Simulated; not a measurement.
# Single-point calculation of Al$_{8}$P$_{8}$CO (part 2 of 2)

The same run, continued: Al$_{8}$P$_{8}$CO (slab, 18 atoms in the cell); DFT PBE, scalar-relativistic, plane waves, PAW, PAW set soft_1, no spin polarisation; cutoff 420 eV, 6×6×1 k-mesh, Gaussian smearing of 0.05 eV. The structure derives from an entry of the Crystallography Open Database.

Geometry of the input (Å; fractional positions):
```
7.7874  0.0000  0.0000
-3.8937  6.7441  0.0000
0.0000  0.0000  21.4407
P  0.0000  0.0000  0.1866
P  -0.0000  0.5000  0.1866
P  0.5000  0.0000  0.1866
P  0.5000  0.5000  0.1866
Al 0.1667  0.3333  0.2236
Al 0.1667  0.8333  0.2236
Al 0.6667  0.3333  0.2236
Al 0.6667  0.8333  0.2236
P  0.1667  0.3333  0.3470
P  0.1667  0.8333  0.3470
P  0.6667  0.3333  0.3470
P  0.6667  0.8333  0.3470
Al 0.3333  0.1667  0.3174
Al 0.3333  0.6667  0.3174
Al 0.8333  0.1667  0.3174
Al 0.8333  0.6667  0.3174
C  0.3790  0.5000  0.4142
O  0.6210  0.5000  0.4142
```

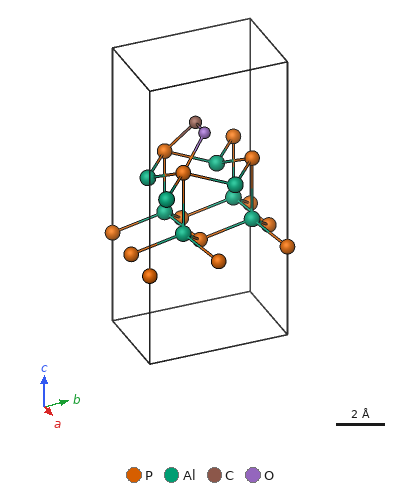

**Figure 1.** The input geometry (ball-and-stick view of the cell of the calculation, with the vacuum cut short, seen slightly off an axis). An atom can appear more than once, as a periodic image.

### Output, continued
```
Levels:          The Fermi level and band energies are counted from a zero that moves with the ramp; work functions are not
--- Per-component energies (eV) ---
  E_band       = -548.788500
  E_kinetic    = 953.569194
  E_local      = -18073.440046  (includes V_loc(G=0)·N_el)
  E_nonlocal   = 418.014009
  E_hartree    = 8571.137580
  E_xc         = -990.466227
  E_vxc        = -853.101829  (∫ρ·V_xc dr)
  E_paw        = -8479.827900  (= ΣΔE_a)
  E_vpaw       = -136.069004  (= ΣTr[D̂ρ^β])
  E_aug_tail   = 0.000698  (compensation charges beyond the density's cutoff)
  E_efield     = 0.000006  (sawtooth field / dipole correction)
  E_vefield    = -0.026638  (∫n·V_field dr)
  E_ewald      = 6442.118308
  E_smearing   = -0.012347  (= −TS)
  E_closure    = 0.000000  (closes the sum)
  Σ components = -11158.906726   (vs F -11158.906726, Δ=0.00e0)
--- Forces (eV/Å), atoms counted from 1 ---
  atom   1  P     -0.00329273    -0.02573548     0.54504477
  atom   2  P      0.09211707     0.01420550     0.58362101
  atom   3  P     -0.20359983    -0.02599117     0.33292769
  atom   4  P      0.01857624    -0.10029615     0.49770937
  atom   5  Al     0.14506550     0.11220392    -0.88302570
  atom   6  Al     0.14394477     0.09278099    -0.37225176
  atom   7  Al     0.03756705    -0.11031315    -0.56530044
  atom   8  Al    -0.21956080     0.03490601    -0.23653473
  atom   9  P      1.16468190     0.47163538     0.93771944
  atom  10  P     -0.09415514    -0.01992617    -0.07497863
  atom  11  P     -0.72340002     0.76504232     0.78849387
  atom  12  P     -0.05082353     0.18106936    -0.19765803
  atom  13  Al     0.35194488    -0.30447990    -0.23424287
  atom  14  Al     0.25106660     0.38665275     0.10331812
  atom  15  Al    -0.50254871    -0.45348906    -0.27372185
  atom  16  Al    -0.23428760    -0.09224536     0.64869935
  atom  17  C      2.54940897     0.36278317    -0.63002246
  atom  18  O     -2.72270026    -1.28882231    -0.96978348
  max |Σ_I F_I| component: 1.94e-5 eV/Å
--- Band table (eV; the first three rows and the last of 20) ---
  k-point 0: bands = ["-19.8352", "-14.7900", "-13.6959", "-12.9222", "-12.7284", "-12.6942", "-11.6784", "-11.6089", "-11.5202", "-11.0624", "-8.8640", "-8.6620", "-8.5973", "-7.7674", "-7.5836", "-7.3736", "-7.2957", "-6.1259", "-5.6712", "-5.4315", "-5.3403", "-5.2098", "-4.8756", "-4.6338", "-4.4115", "-4.2296", "-4.1027", "-3.8206", "-3.7419", "-3.7074", "-3.5916", "-3.4066", "-3.2632", "-2.9852", "-2.7769", "-2.7365", "-2.5783", "-2.1446", "-1.9715", "-1.9412", "-1.6052", "-0.8177", "-0.6038", "-0.0996", "0.1086", "0.2839", "0.4875", "0.7705", "0.8453", "1.0049", "1.0930", "1.2832", "1.4944", "1.9580", "2.0537"]
  k-point 1: bands = ["-19.8350", "-14.7597", "-13.6945", "-13.0261", "-12.7447", "-12.6473", "-11.7319", "-11.6134", "-11.5629", "-11.0234", "-8.7042", "-8.5636", "-8.5248", "-7.6479", "-7.4720", "-7.3068", "-7.2135", "-6.1745", "-5.8456", "-5.6071", "-5.4106", "-5.2069", "-4.9873", "-4.7272", "-4.5599", "-4.3988", "-4.3056", "-4.0955", "-3.9859", "-3.6972", "-3.5254", "-3.3497", "-3.2049", "-3.1467", "-2.9439", "-2.8149", "-2.5018", "-2.0558", "-1.7693", "-1.6279", "-1.4189", "-0.7150", "-0.3180", "0.0041", "0.2636", "0.4555", "0.6524", "0.8900", "0.9981", "1.0999", "1.2211", "1.3959", "1.6665", "1.8479", "2.0148"]
  k-point 2: bands = ["-19.8348", "-14.6918", "-13.6857", "-13.2383", "-12.7704", "-12.4998", "-11.9583", "-11.6328", "-11.5716", "-10.9483", "-8.4896", "-8.3241", "-8.1787", "-7.4283", "-7.2685", "-7.1870", "-6.9169", "-6.3247", "-6.2376", "-5.9483", "-5.4787", "-5.4039", "-5.1879", "-5.0325", "-4.8406", "-4.6465", "-4.5232", "-4.4318", "-4.2189", "-4.0588", "-3.5668", "-3.3730", "-3.3091", "-3.0617", "-2.9669", "-2.8984", "-2.3122", "-2.0178", "-1.4241", "-1.2797", "-0.8645", "-0.5831", "-0.2056", "0.1379", "0.5440", "0.8358", "0.8918", "1.1310", "1.2439", "1.3834", "1.5821", "1.6895", "1.8793", "2.1161", "2.1897"]
  k-point 19: bands = ["-19.8344", "-14.7128", "-13.6567", "-13.1028", "-12.8516", "-12.3788", "-12.2089", "-11.5905", "-11.5726", "-11.1760", "-8.3776", "-8.0586", "-7.5912", "-7.2910", "-7.0962", "-6.9695", "-6.8856", "-6.6415", "-6.4251", "-6.2180", "-5.7899", "-5.4699", "-5.1693", "-5.0785", "-5.0093", "-4.8618", "-4.8145", "-4.7388", "-4.4248", "-3.9094", "-3.4112", "-3.3875", "-3.2360", "-3.2020", "-2.9005", "-2.7678", "-2.3143", "-2.2253", "-1.3330", "-1.0236", "-0.9417", "-0.7253", "-0.1487", "0.3876", "0.4809", "1.0356", "1.2008", "1.3275", "1.6363", "1.7898", "2.1162", "2.2473", "2.2765", "2.3758", "2.4544"]
```

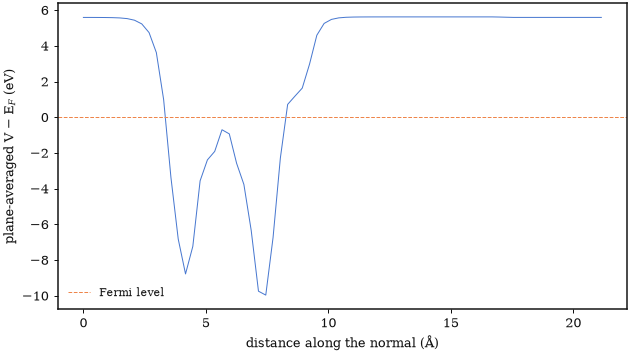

**Figure 2.** Plane average of the electrostatic potential energy of an electron across the cell, from the Fermi level. The vacuum level lies 5.62 eV above the Fermi level on the upper side and 5.59 eV on the lower.

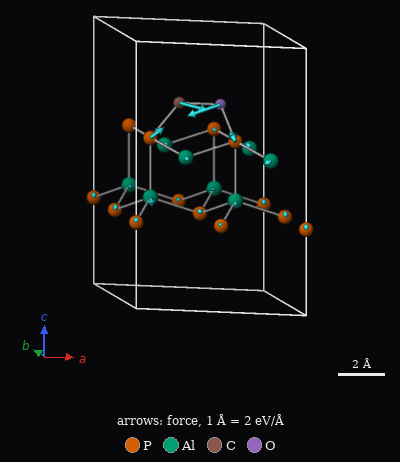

**Figure 3.** Forces on the atoms as teal arrows (ball-and-stick view of the cell of the calculation, with the vacuum cut short, seen slightly off an axis); the smallest are left out. The largest act on O18 (3.16 eV/Å); C17 (2.65 eV/Å); P9 (1.57 eV/Å); P11 (1.32 eV/Å). Atoms are counted from 1 in the order of the input and aren't labelled in the picture. The geometry is not a stationary point of this energy.

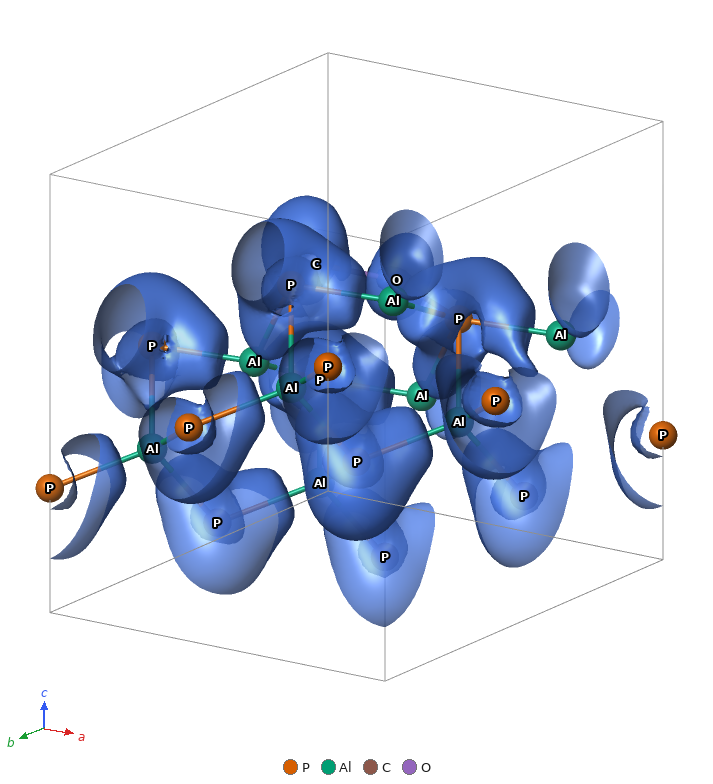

**Figure 4.** Isosurface of the ELF at 0.7 (blue), seen at an oblique angle. Core shells and regions of very low density are left out. Sticks mark near contacts. Core electrons are frozen (PAW), so the fields are smoothed inside the atomic spheres.

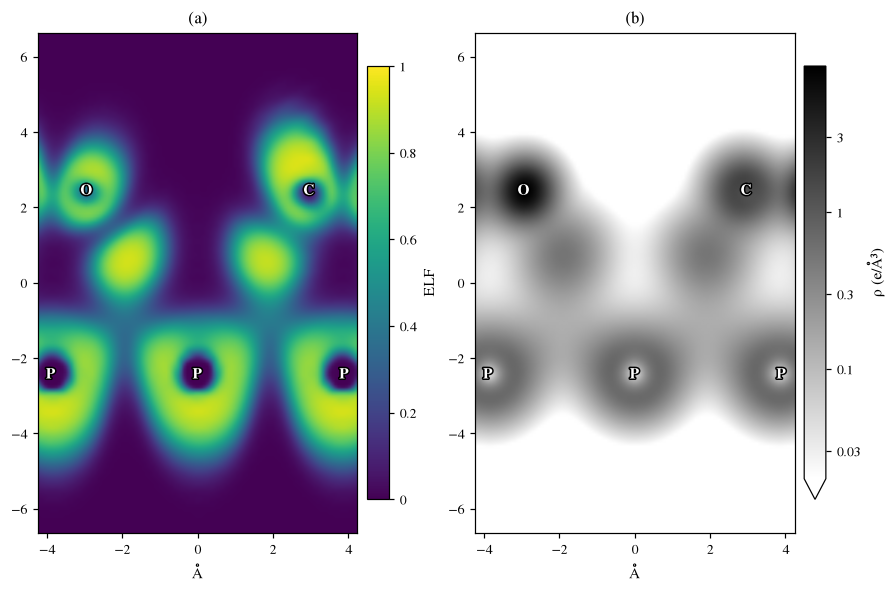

**Figure 5.** (a) ELF; (b) valence electron density on the (010) plane of the calculation cell, a cut from vacuum to vacuum. The density dies away to nearly zero in the vacuum.

### Key numbers

| quantity | value |
| --- | --- |
| outcome | converged |
| electrons treated | 74 |
| free energy | −11158.9067 eV |
| work function, top face | 5.62 eV |
| work function, bottom face | 5.59 eV |
| Fermi energy | −2.140 eV |
| gap on the k-point mesh | none (metallic) |
| work function (upper face) | 5.62 eV |
| largest force (length of the vector) | 3.165 eV/Å |
| hardware | 1 thread of Arm Neoverse N1, 24 GiB of memory available, shared host |
| wall time | 5.2 min |
| peak memory | 1.5 GiB |

### Remarks

The program warns: the exchange-correlation potential is rough where the density is thin.
